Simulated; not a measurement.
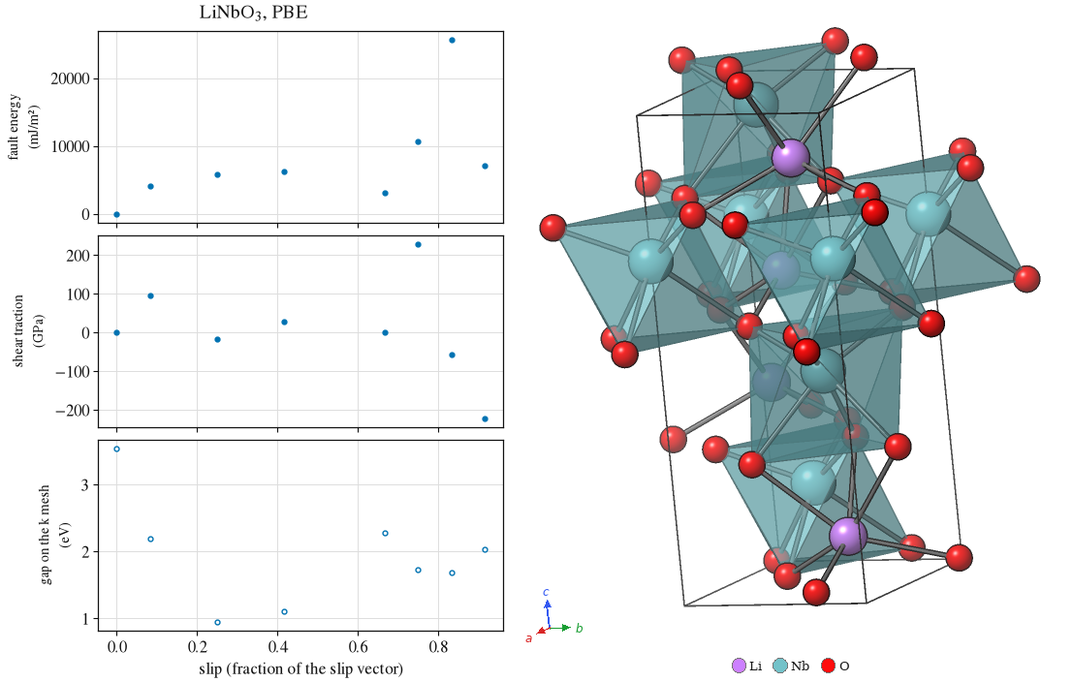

Plotted: fault energy, shear traction and gap on the k mesh against slip for LiNbO₃, space group R3c (No. 161). The cell is drawn beside the plot.

The given structure:
```xyz
20
Lattice="-5.1897 0.0000 0.0000 -2.5948 -4.4944 0.0000 -2.5948 -1.4981 9.3444" Properties=species:S:1:pos:R:3 pbc="T T T"
Li   -4.4172   -2.5503    5.8378
Li   -7.0120   -4.0484    1.1656
Li   -1.8224   -1.0521    3.5017
Li   -7.0120   -4.0484    8.1739
Nb   -4.4172   -2.5503    1.8963
Nb   -9.6069   -5.5465    6.5684
Nb   -4.4172   -2.5503    8.9045
Nb   -7.0120   -4.0484    4.2324
O    -5.0591   -4.0088    7.4485
O    -5.0591   -1.0126    2.7763
O    -2.8331   -2.3769    7.4485
O    -5.4280   -3.8750    2.7763
O    -5.3594   -1.2651    7.4485
O    -2.7645   -2.7632    2.7763
O    -3.4750   -1.2651    0.4402
O    -3.4750   -4.2614    5.1124
O    -3.7753   -4.0088    0.4402
O    -6.3701   -2.5107    5.1124
O    -6.0013   -2.3769    0.4402
O    -3.4065   -0.8788    5.1124
```

How it was computed, with an electronic-structure code: rigid slide of a crystal across a plane by tilting cell vector c, one fault a cell, unrelaxed, by plane-wave density functional theory with PAW datasets, free energies less that of the undisturbed cell; scalar-relativistic. Level: PBE, no spin polarisation.

wave cutoff 420 eV; k mesh 5×5×3; occupations Gaussian; smearing width 0.05 eV; k shift (0, 0, 0) (mesh steps); start relaxed; height of the cut 0 (fraction of cell vector c); slip vector (1, 1) (multiples of cell vectors a and b).

The points at slip 0.1667, 0.3333, 0.5000 and 0.5833 are left out of the plot. What values does the calculation give there?

```json
{"slip (fraction of the slip vector)": "0.1667", "fault energy (mJ/m²)": "8400.9", "shear traction (GPa)": "-15", "gap on the k mesh (eV)": "1.568"}
{"slip (fraction of the slip vector)": "0.3333", "fault energy (mJ/m²)": "5905.0", "shear traction (GPa)": "0", "gap on the k mesh (eV)": "2.233"}
{"slip (fraction of the slip vector)": "0.5000", "fault energy (mJ/m²)": "10855.1", "shear traction (GPa)": "49", "gap on the k mesh (eV)": "1.347"}
{"slip (fraction of the slip vector)": "0.5833", "fault energy (mJ/m²)": "7577.8", "shear traction (GPa)": "-99", "gap on the k mesh (eV)": "1.659"}
```

Limits of the calculation: atoms far too close at some points of the scan; odd k mesh can miss points on the zone edge.

Run times: 12 of the runs behind this (PBE single point; inputs of 20 atoms) took 13 to 29 s of wall time each (median 19 s), on 2 threads of Intel Xeon 6975P-C (Granite Rapids). Launch command: `dft run input.yaml --threads 2 --pin off --max-ram 5120MiB --backend cpu --events-out ev --progress --plain --runs-dir out`. The hosts were shared, so the times are rough. The program was a development build.
